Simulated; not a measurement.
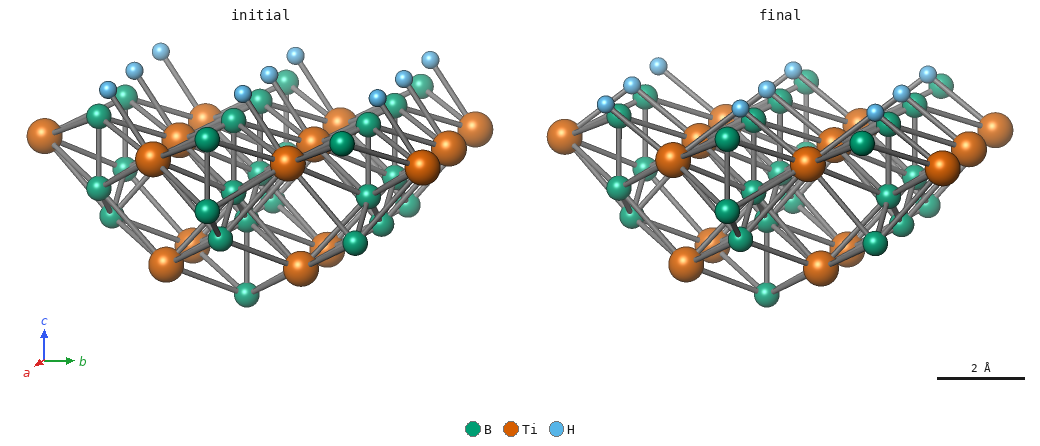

The structure of a slab of composition Ti3B6H (cut from the P6/mmm phase) before (left) and after (right) a constrained relaxation, at one scale.

A ball-and-stick model of the atoms within 5.8 Å of the atom that moves most (axes of the 2 × 3 repeat of the cell, outlined in the plane, without the vacuum), seen slightly off an axis.

Case: H put at a hollow Ti-B-B site. The slab is the (1 0 0) face of TiB2 with H on it. 4 atoms are held fixed.

The calculation used DFT PBEsol, scalar-relativistic, plane waves, PAW. (plane-wave cutoff 420 eV; k-point mesh 10 × 9 × 1; occupations gaussian; smearing width 0.1 eV; no spin polarisation; dipole correction; atoms relaxed in a fixed cell; force threshold 0.03 eV/Å; at most 70 steps)

> What changed between the two?

The energy falls by 0.650 eV per cell of the calculation in 4 accepted moves (5 points after the start). Largest force component left free by the constraints: 1.2 eV/Å at the start, 0.029 eV/Å at the end. 1 step only repeated the SCF at the same geometry. The H atom moves most: 0.64 Å at 56° to the normal (−c side). Largest moves by element: H 0.64 Å, Ti 0.02 Å, B 0.01 Å. The cell doesn't change. Among the contacts that change: H–Ti 2.655 → 2.027 Å, H–Ti 1.915 → 2.025 Å, Ti–Ti 3.083 → 3.063 Å, B–B 1.753 → 1.744 Å. New near contacts form: H–Ti (2.65 → 2.03 Å).

Limits of the set-up: the periodic images lie only 3.0 Å apart, so the values are limited by the cell's size.

Time and hardware: the PBEsol relaxation behind this (10 atoms in its input) took 2.5 min of wall time on one thread (processor not recorded). Command: `dft run input.yaml --threads 1 --pin off --max-ram 3072MiB --backend cpu --events-out ev --progress --plain --runs-dir out`. The program was a development build.
